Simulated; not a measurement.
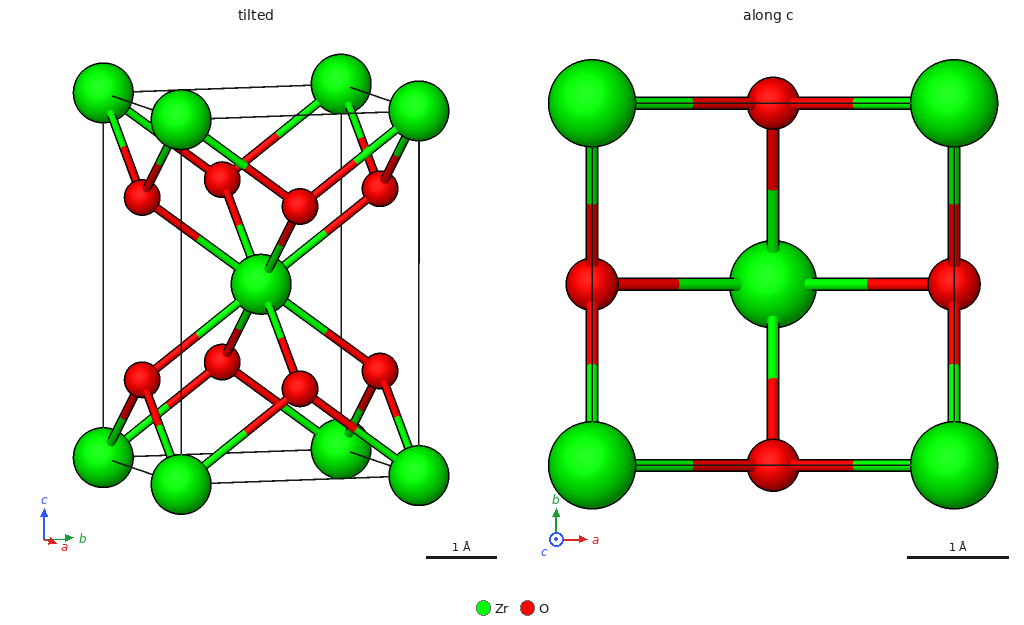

Figure: ball-and-stick view slightly off an axis and along the c axis. The conventional unit cell is outlined; an atom on or near a face, edge or corner is repeated at each equivalent position.

ZrO2, space group I4/mmm (No. 139), a = 3.599 Å, b = 3.599 Å, c = 5.278 Å, α = 90.00°, β = 90.00°, γ = 90.00°. Origin of the cell: a structure as deposited in the Crystallography Open Database. The cell was then strained or its atoms displaced on purpose. It was the input of a calculation with the program.

This one geometry was computed with an electronic-structure code (DFT, plane waves, PAW) at three levels of theory: PBE, HSE06 and r2SCAN. It was relaxed with r2SCAN and then strained.

### Which level gives the highest pressure at this volume, and what does that say about its equilibrium volume?

Highest: PBE (-4.7 GPa), which points to the largest equilibrium volume. Lowest, with the smallest volume: HSE06 (-11.4 GPa). Levels within 0.5 GPa of each other can't be told apart.

### How does the band gap change with the level of theory?

PBE: a gap of 2.93 eV, indirect; r2SCAN: a gap of 3.44 eV, indirect; HSE06: a gap of 4.51 eV, indirect.

### Collect the results in a table.

| level | cutoff (eV) | k-mesh of the run's cell | gap (eV) | pressure (GPa) |
| --- | --- | --- | --- | --- |
| PBE | 420 | 8×8×8 | 2.93 | -4.7 |
| HSE06 | 420 | 6×6×6 | 4.51 | -11.4 |
| r2SCAN | 500 | 8×8×8 | 3.44 | -8.6 |

Gaps are taken on the k-mesh or band path of each run.

Wall-clock times with 3 atoms in the input: PBE single point, 1.6 s; r2SCAN single point, 3.2 s; HSE06 single point, 45 s. They ran on 4 threads of Arm Neoverse N1. Launch command: `dft run input.yaml --threads 4 --pin off --max-ram 3686MiB --backend cpu --events-out ev --progress --plain --runs-dir out`. This isn't a like-for-like benchmark. The hosts were shared with other jobs. The program was a development build.
